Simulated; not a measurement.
## Nudged elastic band, with input and output: B16P16F (charge −1) (part 1 of 3)

- system: B16P16F (defect cell, 33 atoms in the cell, total charge −1)
- method: DFT PBE, scalar-relativistic, plane waves, PAW, no spin polarisation

The structure derives from a Materials Project entry. It belongs to a series of runs on one base structure; here: climbing-image band for the jump of F by 3.22 A.

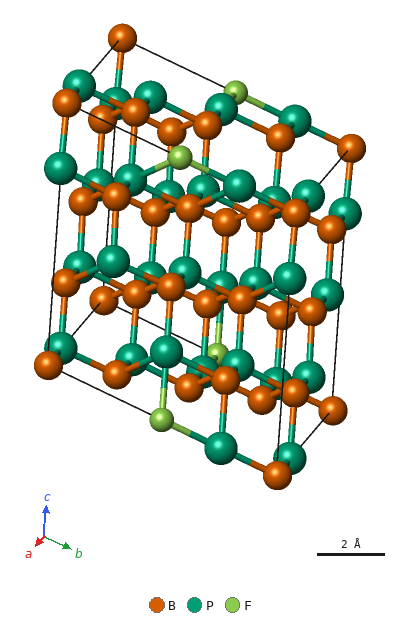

Fig. 1: The starting structure (ball-and-stick view of the cell of the calculation, seen slightly off an axis). Near neighbours in the crystal (not all of them lie inside the picture): B has 4 P at 1.94 to 2.03 Å; P has 4 B at 1.95 to 2.03 Å and 1 F at 2.04 Å; P has 4 B at 1.94 to 1.97 Å; F has 4 P at 2.04 Å.

Results in brief:

```csv
quantity,value
outcome,converged
"highest image above the start",1.243 eV
"highest image above the end",1.243 eV
electrons treated,136
hardware,"4 threads of Arm Neoverse V2, 24 GiB of memory available, shared host"
wall time,3.9 min (CPU time 12 min)
peak memory,1.5 GiB
```

Notes:

The order of the saddle point was not checked.

Input:
```yaml
crystal:
  lattice:
    - [4.5481927936, 4.5481927936, -4.5481927936]
    - [-4.5481927936, -4.5481927936, -4.5481927936]
    - [-4.5481927936, 4.5481927936, 4.5481927936]
  atoms:
    - { symbol: B, position: [0.2580810579, 0.4999994428, 0.2580814509] }
    - { symbol: B, position: [0.4999998055, 0.2499987838, 0.2499968865] }
    - { symbol: B, position: [0.7500042032, 3.4517e-06, 0.2500031634] }
    - { symbol: B, position: [0.7419246797, 0.5000163772, 0.7419237683] }
    - { symbol: B, position: [-1.441e-06, 0.4999988363, 0.5055591281] }
    - { symbol: B, position: [0.2499974256, 0.2499991503, 0.4999997711] }
    - { symbol: B, position: [0.4944464677, -0.0055534917, 0.4944452931] }
    - { symbol: B, position: [0.749998143, 0.7500010119, 0.5000022385] }
    - { symbol: B, position: [-7.133e-07, 0.7580944051, 0.2580807939] }
    - { symbol: B, position: [0.50555755, 0.4999987628, -2.6111e-06] }
    - { symbol: B, position: [0.7419240465, 0.2419242472, 3.1882e-06] }
    - { symbol: B, position: [2.8167e-06, 0.2419255488, 0.7419244042] }
    - { symbol: B, position: [0.2500033991, 1.0000037409, 0.7500042122] }
    - { symbol: B, position: [0.5000024289, 0.7500005572, 0.749997804] }
    - { symbol: B, position: [-1.408e-06, 0.0055734039, -2.6021e-06] }
    - { symbol: B, position: [0.2580795064, 0.7580932813, -1.6269e-06] }
    - { symbol: P, position: [0.2586359795, 0.5000088166, -4.294e-07] }
    - { symbol: P, position: [0.4984260644, 0.2482087087, 3.13e-07] }
    - { symbol: P, position: [0.7482031042, -0.001575794, 2.979e-07] }
    - { symbol: P, position: [0.7482025696, 0.499998476, 0.4984198762] }
    - { symbol: P, position: [-2.254e-07, 0.5000090782, 0.2586375965] }
    - { symbol: P, position: [0.2517988925, 0.250220909, 0.2517985332] }
    - { symbol: P, position: [0.5015824988, 0.0015802215, 0.2497829496] }
    - { symbol: P, position: [0.7502171151, 0.7517974084, 0.2517990119] }
    - { symbol: P, position: [1.945e-07, 0.7586504204, 2.289e-07] }
    - { symbol: P, position: [0.4984200913, 0.4999983759, 0.7482019301] }
    - { symbol: P, position: [0.74137048, 0.2413788315, 0.7413702872] }
    - { symbol: P, position: [6.514e-07, 0.2482095169, 0.4984264767] }
    - { symbol: P, position: [0.2497835492, 0.0015808131, 0.5015826486] }
    - { symbol: P, position: [0.501576913, 0.7497834753, 0.501576571] }
    - { symbol: P, position: [6.561e-07, -0.001575173, 0.7482032101] }
    - { symbol: P, position: [0.2517988104, 0.7517968687, 0.7502168498] }
    - { symbol: F, position: [2.08377e-05, 0.5000417122, 2.92744e-05] }
total_charge: -1
basis:
  ecutwfc: 420
  xc_grid: 2
kpoints:
  mp_grid: { grid: [2, 2, 2], shift: [0.5, 0.5, 0.5] }
hamiltonian:
  xc: pbe
scf:
  occupations: { method: gaussian, width: 0.02 }
output:
  forces: true
neb:
  images: 3
  f_tol: 0.05
  max_iterations: 70
  order_check: false
  final_atoms:
    - { symbol: B, position: [0.2580795064, 0.5080932813, 0.2499983731] }
    - { symbol: B, position: [0.50555755, 0.2499987628, 0.2499973889] }
    - { symbol: B, position: [0.7419240465, -0.0080757528, 0.2500031882] }
    - { symbol: B, position: [0.749998143, 0.5000010119, 0.7500022385] }
    - { symbol: B, position: [-7.133e-07, 0.5080944051, 0.5080807939] }
    - { symbol: B, position: [0.2580810579, 0.2499994428, 0.5080814509] }
    - { symbol: B, position: [0.4999998055, -1.2162e-06, 0.4999968865] }
    - { symbol: B, position: [0.7500042032, 0.7500034517, 0.5000031634] }
    - { symbol: B, position: [-1.408e-06, 0.7555734039, 0.2499973979] }
    - { symbol: B, position: [0.5000024289, 0.5000005572, -2.196e-06] }
    - { symbol: B, position: [0.7419246797, 0.2500163772, -0.0080762317] }
    - { symbol: B, position: [-1.441e-06, 0.2499988363, 0.7555591281] }
    - { symbol: B, position: [0.2499974256, 0.9999991503, 0.7499997711] }
    - { symbol: B, position: [0.4944464677, 0.7444465083, 0.7444452931] }
    - { symbol: B, position: [2.8167e-06, -0.0080744512, -0.0080755958] }
    - { symbol: B, position: [0.2500033991, 0.7500037409, 4.2122e-06] }
    - { symbol: P, position: [0.2517988104, 0.5017968687, 0.0002168498] }
    - { symbol: P, position: [0.4984200913, 0.2499983759, -0.0017980699] }
    - { symbol: P, position: [0.74137048, -0.0086211685, -0.0086297128] }
    - { symbol: P, position: [0.7502171151, 0.5017974084, 0.5017990119] }
    - { symbol: P, position: [1.945e-07, 0.5086504204, 0.2500002289] }
    - { symbol: P, position: [0.2586359795, 0.2500088166, 0.2499995706] }
    - { symbol: P, position: [0.4984260644, -0.0017912913, 0.250000313] }
    - { symbol: P, position: [0.7482031042, 0.748424206, 0.2500002979] }
    - { symbol: P, position: [6.561e-07, 0.748424827, -0.0017967899] }
    - { symbol: P, position: [0.501576913, 0.4997834753, 0.751576571] }
    - { symbol: P, position: [0.7482025696, 0.249998476, 0.7484198762] }
    - { symbol: P, position: [-2.254e-07, 0.2500090782, 0.5086375965] }
    - { symbol: P, position: [0.2517988925, 0.000220909, 0.5017985332] }
    - { symbol: P, position: [0.5015824988, 0.7515802215, 0.4997829496] }
    - { symbol: P, position: [6.514e-07, -0.0017904831, 0.7484264767] }
    - { symbol: P, position: [0.2497835492, 0.7515808131, 0.7515826486] }
    - { symbol: F, position: [2.08377e-05, 0.2500417122, 0.2500292744] }
```

Launched with:
```bash
dft run input.yaml --threads 4 --pin off --max-ram 8192MiB --backend cpu --events-out ev --progress --plain --runs-dir out
```

Log:
```
Warning: neb: disabling space-group detection — the band's intermediate images generally break the endpoint symmetry, so no spatial operation reduces the k-mesh or symmetrises the density, except that a semilocal band can use its path's symmetry ahead of convergence; time reversal is kept, so that k and −k are solved as one point where they differ and the mesh holds both, and exact exchange and, on two spinor components, a DFT+U term hold to it where the run has them: on two components no moment then forms, and a state that bears one, which a typed moment (crystal.atoms[].spin; refused beside efield: under a hybrid functional) reaches, can lie lower, under hf by electronvolts; crystal.symmetry.detect: false (a key that needs symmetry detection or time reversal refuses this as the deck is read) with time_reversal: false beside it drops time reversal too
Engine: dft, aarch64-unknown-linux-gnu
Pseudopotentials: kind: paw
Pseudopotential: B, paw, valence charge 3, recommended cutoff 420 eV (normal), B.paw
Pseudopotential: P, paw, valence charge 5, recommended cutoff 420 eV (normal), P.paw
Pseudopotential: F, paw, valence charge 7, recommended cutoff 420 eV (normal), F.paw
Functional definition: PBE
  parameter kappa = 0.804
  parameter beta = 0.06672455060314922
  exchange = pbe_x(kappa = kappa, mu = beta*pi^2/3)
  correlation = pbe_c(beta = beta)
parallel-image band execution: 3 concurrent image workers
NEB image 0
Crystal: 33 atoms, lattice volume = 376.337 Å³
Basis set: ecut = 420 eV, 7395 PW (Γ), exchange–correlation on 108×108×108 points (8 copies of the dense FFT grid, shifted against one another)
Bands: 101, of which v1, the nominal top of the filled ones, is band 68 counted from 1 (67 counted from 0)
Symmetry: 1 space group operations
k-points: 4 of 8 (time reversal used)
Non-local potential: B, projectors of the file, l = 0: 2, l = 1: 2, l = 2: 1
Non-local potential: P, projectors of the file, l = 0: 2, l = 1: 2, l = 2: 2
Non-local potential: F, projectors of the file, l = 0: 2, l = 1: 2, l = 2: 1
PAW form: soft (Blöchl's): semilocal exchange-correlation on the pseudo side does not see the compensation charge
PAW one-centre angular grid: B, 110 points (default); XC on 64 Gauss nodes
PAW one-centre angular grid: P, 110 points (default); XC on 64 Gauss nodes
PAW one-centre angular grid: F, 110 points (default); XC on 64 Gauss nodes
Initial density: superposition of atomic densities (neutral atoms scaled as one to the charged cell's electrons: chi_scale 0, normalization atom), corrected by the library's trained network
Initial wavefunctions: pseudopotential atomic-orbital guess
Functional: x = pbe(κ = 0.804, μ = 0.2195149727645171), c = pbe(β = 0.06672455060314922)
SCF iter   1: F=—  HF=-15392.822695 eV  |F-HF|=—  |Δ(HF+E_count)|=         —  Δρ=8.77e-3  dr2=4.24e-1  ethr=1.77e-3  ⟨swp⟩=6.8  Hψ=2026  notcnv=0  defer=38
preconditioner: auto → Resta (q_TF=auto, 2.303 Å⁻¹)  ε∞=5.2  [insulator: Δε(μ)=2.000 eV  Ē_g=10.748 eV  σ=0.020 eV  W_gap=1.00  n_scr=78 (ndim 8)  ℏωp=22.2 eV  f_vac=0.000  D(μ)=0.00/eV (n_scr^D=0)  ε∞_Penn≈5.2]
SCF iter   2: F=—  HF=-15392.741968 eV  |F-HF|=—  |Δ(HF+E_count)|=   8.07e-2  Δρ=3.48e-3  dr2=3.19e-2  ethr=3.12e-4  ⟨swp⟩=2.0  Hψ=760  notcnv=0  defer=101
SCF iter   3: F=—  HF=-15392.736300 eV  |F-HF|=—  |Δ(HF+E_count)|=   5.67e-3  Δρ=1.20e-3  dr2=8.76e-3  ethr=2.35e-5  ⟨swp⟩=2.0  Hψ=590  notcnv=0  defer=109
SCF iter   4: F=—  HF=-15392.735333 eV  |F-HF|=—  |Δ(HF+E_count)|=   9.68e-4  Δρ=5.76e-4  dr2=2.11e-3  ethr=6.44e-6  ⟨swp⟩=2.0  Hψ=324  notcnv=0  defer=109
SCF iter   5: F=—  HF=-15392.735075 eV  |F-HF|=—  |Δ(HF+E_count)|=   2.57e-4  Δρ=1.20e-4  dr2=8.39e-5  ethr=1.55e-6  ⟨swp⟩=2.0  Hψ=567  notcnv=0  defer=109
SCF iter   6: F=—  HF=-15392.735044 eV  |F-HF|=—  |Δ(HF+E_count)|=   3.14e-5  Δρ=1.85e-5  dr2=1.86e-6  ethr=6.17e-8  ⟨swp⟩=2.0  Hψ=567  notcnv=0  defer=109
SCF iter   7: F=-15392.735045 eV  HF=-15392.735045 eV  |F-HF|=1.57e-8  |Δ(HF+E_count)|=   1.08e-6  Δρ=2.76e-6  dr2=3.87e-8  ethr=7.35e-11  ⟨swp⟩=3.0  Hψ=1462  notcnv=0
SCF 1 converged in 7 iterations: F = -15392.735045 eV  dr2 = 3.87e-8
  greatest PAW one-centre occupation: 0.944 electrons in one spin orbital (limit 2), on the F atom at site 32 (counted from 0), in its partial waves of l = 0
NSCF: frozen V_eff on 4 k-points
NEB image 4
SCF iter   1: F=—  HF=-15392.822715 eV  |F-HF|=—  |Δ(HF+E_count)|=         —  Δρ=8.77e-3  dr2=4.24e-1  ethr=1.77e-3  ⟨swp⟩=6.5  Hψ=1985  notcnv=0  defer=55
SCF iter   2: F=—  HF=-15392.742017 eV  |F-HF|=—  |Δ(HF+E_count)|=   8.07e-2  Δρ=3.48e-3  dr2=3.20e-2  ethr=3.12e-4  ⟨swp⟩=2.0  Hψ=760  notcnv=0  defer=101
SCF iter   3: F=—  HF=-15392.736338 eV  |F-HF|=—  |Δ(HF+E_count)|=   5.68e-3  Δρ=1.20e-3  dr2=8.77e-3  ethr=2.35e-5  ⟨swp⟩=2.0  Hψ=590  notcnv=0  defer=109
SCF iter   4: F=—  HF=-15392.735383 eV  |F-HF|=—  |Δ(HF+E_count)|=   9.56e-4  Δρ=5.78e-4  dr2=2.13e-3  ethr=6.45e-6  ⟨swp⟩=2.0  Hψ=324  notcnv=0  defer=109
SCF iter   5: F=—  HF=-15392.735126 eV  |F-HF|=—  |Δ(HF+E_count)|=   2.57e-4  Δρ=1.21e-4  dr2=8.55e-5  ethr=1.57e-6  ⟨swp⟩=2.0  Hψ=567  notcnv=0  defer=109
SCF iter   6: F=—  HF=-15392.735044 eV  |F-HF|=—  |Δ(HF+E_count)|=   8.16e-5  Δρ=1.86e-5  dr2=1.89e-6  ethr=6.29e-8  ⟨swp⟩=2.0  Hψ=567  notcnv=0  defer=109
SCF iter   7: F=-15392.735045 eV  HF=-15392.735045 eV  |F-HF|=1.58e-8  |Δ(HF+E_count)|=   1.07e-6  Δρ=2.76e-6  dr2=3.87e-8  ethr=7.35e-11  ⟨swp⟩=3.0  Hψ=1461  notcnv=0
SCF 2 converged in 7 iterations: F = -15392.735045 eV  dr2 = 3.87e-8
[... from here on the iterations of each SCF are left out, up to the last one ...]
NSCF: frozen V_eff on 4 k-points
NEB end point (image 0): max|allowed force component| = 4.313e-3 eV/Å (the criterion of neb.relax_end_points is 1.000e-2)
NEB end point (image 4): max|allowed force component| = 4.313e-3 eV/Å (the criterion of neb.relax_end_points is 1.000e-2)
NEB image 1
preconditioner: auto → Resta (q_TF=auto, 2.303 Å⁻¹)  ε∞=5.1  [insulator: Δε(μ)=1.490 eV  Ē_g=10.890 eV  σ=0.020 eV  W_gap=1.00  n_scr=78 (ndim 8)  ℏωp=22.2 eV  f_vac=0.000  D(μ)=0.00/eV (n_scr^D=0)  ε∞_Penn≈5.1]
SCF 3 converged in 7 iterations: F = -15389.469531 eV  dr2 = 8.09e-8
NEB image 2
preconditioner: auto → Resta (q_TF=auto, 2.303 Å⁻¹)  ε∞=5.0  [insulator: Δε(μ)=1.215 eV  Ē_g=11.056 eV  σ=0.020 eV  W_gap=1.00  n_scr=78 (ndim 8)  ℏωp=22.2 eV  f_vac=0.000  D(μ)=0.00/eV (n_scr^D=0)  ε∞_Penn≈5.0]
SCF 4 converged in 8 iterations: F = -15381.065581 eV  dr2 = 1.94e-8
NEB image 3
SCF 5 converged in 7 iterations: F = -15389.469339 eV  dr2 = 7.98e-8
NEB iter   1: max|band force component| = 5.337e1 eV/Å  barrier→ = 11.6695 eV  barrier← = 11.6695 eV  Δτ_max = 0.1543 Å  (36 SCF iters)
NEB image 1
Initial density: handed on by an earlier stage of this run
Initial wavefunctions: those handed on with the density
preconditioner: auto → Resta (q_TF=auto, 2.303 Å⁻¹)  ε∞=5.2  [insulator: Δε(μ)=1.427 eV  Ē_g=10.864 eV  σ=0.020 eV  W_gap=1.00  n_scr=78 (ndim 8)  ℏωp=22.2 eV  f_vac=0.000  D(μ)=0.00/eV (n_scr^D=0)  ε∞_Penn≈5.2]
SCF 6 converged in 8 iterations: F = -15390.637040 eV  dr2 = 5.73e-9
NEB image 2
preconditioner: auto → Resta (q_TF=auto, 2.303 Å⁻¹)  ε∞=5.1  [insulator: Δε(μ)=0.951 eV  Ē_g=10.946 eV  σ=0.020 eV  W_gap=1.00  n_scr=78 (ndim 8)  ℏωp=22.2 eV  f_vac=0.000  D(μ)=0.00/eV (n_scr^D=0)  ε∞_Penn≈5.1]
SCF 7 converged in 8 iterations: F = -15388.112914 eV  dr2 = 9.88e-9
NEB image 3
SCF 8 converged in 8 iterations: F = -15390.636713 eV  dr2 = 5.63e-9
NEB iter   2: max|band force component| = 1.812e1 eV/Å  barrier→ = 4.6221 eV  barrier← = 4.6221 eV  Δτ_max = 0.1004 Å  (24 SCF iters)
[... from here on the SCF iterations and repeated set-up lines of each step are left out, up to the last step ...]
NEB image 1
SCF 9 converged in 7 iterations: F = -15391.243882 eV  dr2 = 5.73e-8
NEB image 2
SCF 10 converged in 8 iterations: F = -15389.744172 eV  dr2 = 5.32e-9
NEB image 3
SCF 11 converged in 7 iterations: F = -15391.243666 eV  dr2 = 5.69e-8
NEB iter   3: max|band force component| = 9.601e0 eV/Å  barrier→ = 2.9909 eV  barrier← = 2.9909 eV  Δτ_max = 0.1181 Å  (22 SCF iters)
NEB image 1
SCF 12 converged in 7 iterations: F = -15391.421640 eV  dr2 = 5.17e-8
NEB image 2
SCF 13 converged in 8 iterations: F = -15390.473226 eV  dr2 = 7.34e-9
NEB image 3
SCF 14 converged in 7 iterations: F = -15391.421429 eV  dr2 = 5.20e-8
NEB iter   4: max|band force component| = 4.737e0 eV/Å  barrier→ = 2.2618 eV  barrier← = 2.2618 eV  Δτ_max = 0.1417 Å  (22 SCF iters)
NEB image 1
SCF 15 converged in 7 iterations: F = -15391.547103 eV  dr2 = 8.10e-8
NEB image 2
SCF 16 converged in 8 iterations: F = -15390.914645 eV  dr2 = 1.26e-8
NEB image 3
SCF 17 converged in 7 iterations: F = -15391.546929 eV  dr2 = 8.07e-8
NEB iter   5: max|band force component| = 2.890e0 eV/Å  barrier→ = 1.8204 eV  barrier← = 1.8204 eV  Δτ_max = 0.1912 Å  (22 SCF iters)
NEB image 1
SCF 18 converged in 7 iterations: F = -15391.589779 eV  dr2 = 5.39e-8
NEB image 2
SCF 19 converged in 8 iterations: F = -15391.398173 eV  dr2 = 1.02e-8
NEB image 3
SCF 20 converged in 7 iterations: F = -15391.589641 eV  dr2 = 5.45e-8
NEB iter   6: max|band force component| = 2.321e0 eV/Å  barrier→ = 1.3369 eV  barrier← = 1.3369 eV  Δτ_max = 0.1949 Å  (22 SCF iters)
NEB image 1
SCF 21 converged in 7 iterations: F = -15391.567744 eV  dr2 = 4.69e-8
NEB image 2
SCF 22 converged in 8 iterations: F = -15391.698169 eV  dr2 = 3.21e-8
NEB image 3
SCF 23 converged in 7 iterations: F = -15391.567651 eV  dr2 = 4.86e-8
NEB iter   7: max|band force component| = 3.086e0 eV/Å  barrier→ = 1.1674 eV  barrier← = 1.1674 eV  Δτ_max = 0.1028 Å  (22 SCF iters)
NEB image 1
SCF 24 converged in 7 iterations: F = -15391.554974 eV  dr2 = 9.57e-9
NEB image 2
SCF 25 converged in 8 iterations: F = -15391.877136 eV  dr2 = 4.46e-9
```
